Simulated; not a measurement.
## Electronic structure of Ti2O in real space

Input file:

```
crystal:
  lattice:
    - [2.9242561356, 0.0, 0.0]
    - [-1.4621280678, 2.5324801006, 0.0]
    - [0.0, 0.0, 10.0559169583]
  atoms:
    - { symbol: Ti, position: [0.6666666667, 0.3333333333, 0.8890054731] }
    - { symbol: Ti, position: [0.3333333333, 0.6666666667, 0.3890054731] }
    - { symbol: Ti, position: [0.6666666667, 0.3333333333, 0.6109945269] }
    - { symbol: Ti, position: [0.3333333333, 0.6666666667, 0.1109945269] }
    - { symbol: O, position: [0.0, 0.0, 0.75] }
    - { symbol: O, position: [0.0, 0.0, 0.25] }
basis:
  ecutwfc: 420
kpoints:
  mp_grid: { grid: [12, 12, 4] }
hamiltonian:
  xc: pbe
scf:
  occupations: { method: gaussian, width: 0.1 }
output:
  forces: true
  stress: true
  eigenvalues: true
  write_density: true
  write_potential: true
  elf: true
  volumetric_format: npy
relax:
  adjacent_minimum: "off"
  f_tol: 0.01
  max_steps: 60
  cell: { stress_tol: 0.1 }
```

Command:

```sh
dft run input.yaml --threads 1 --pin off --max-ram 2560MiB --backend cpu --events-out ev --progress --plain --runs-dir out
```

Below, planes, directions and counts refer to the conventional cell (a = 2.92 Å, b = 2.92 Å, c = 10.06 Å, α = 90.00°, β = 90.00°, γ = 120.00°).

The fields are those of the relaxed geometry.

Space group P6₃/mmc; a cell that goes back to a database of computed crystals (as listed there, or changed since), not necessarily the ambient phase; computed without spin polarisation.

The calculation used DFT PBE, scalar-relativistic, plane waves, PAW.

In a PAW calculation such maps are meaningful between the atoms, not at the nuclei.

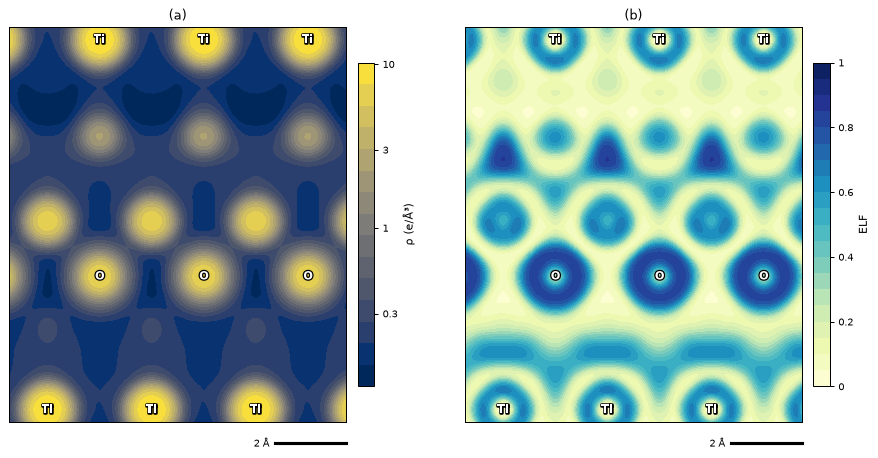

Figure 1. (a) valence charge density (pseudo); (b) electron localisation function on the (101̄) plane of the conventional cell.

Question: Describe what can be read from this map.

Answer:
- Atoms in the plane: Ti and O.
- Atoms just off the plane (Ti, 0.4 Å away) can leave unmarked features too.
- Ti–Ti (2.92 Å): the density is about 0.19 e/Å³ at the midpoint; the ELF is about 0.20 at the midpoint (no shared electron pair shows on this line).
- Between the atoms the lowest density in this plane is 0.11 e/Å³.
- The ELF has a maximum of about 0.85 in the space between the atoms, 1.7 Å from four Ti atoms, on no atom or two-centre bond.
- The features right at Ti lie inside the PAW spheres, where the map follows smoothed inner orbitals and isn't to be read closely.

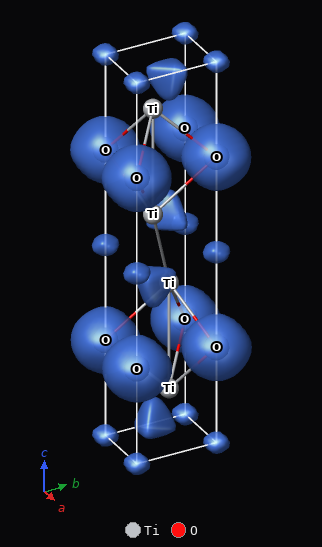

Figure 2. Isosurface of the ELF at 0.65 (blue), seen slightly off an axis. Only the valence region is drawn (cores and ρ < 0.01 e/Å³ removed). Sticks mark near contacts.

Question: Describe the localisation domains.

Answer: The surface consists of two regions wrapped around O (the valence shell of each) and six pockets between the atoms, centred on no nucleus (multi-centre or interstitial), counted in one cell of 6 atoms. Any copies at cell faces, edges or corners count once. Profiles from the grid: Ti–O (2.19 Å): the ELF peaks at about 0.80 in the valence shell of O, 0.6 Å from its nucleus, and is about 0.10 at the midpoint (no shared electron pair shows on this line). Ti–Ti (2.79 Å): the ELF is about 0.15 at the midpoint; no localised pair shows between them.

Question: Metal or insulator at this level of theory?

Answer: It has no gap at the Fermi level in this calculation; for some compounds with open d or f shells that is a failure of the functional, or of the magnetic order tried, and not a property.

Time and hardware: the PBE cell relaxation behind this (6 atoms in its input) took 33 s on one thread of Arm Neoverse V2, with a peak memory of 0.42 GiB. The host was shared, and the program was a development build.
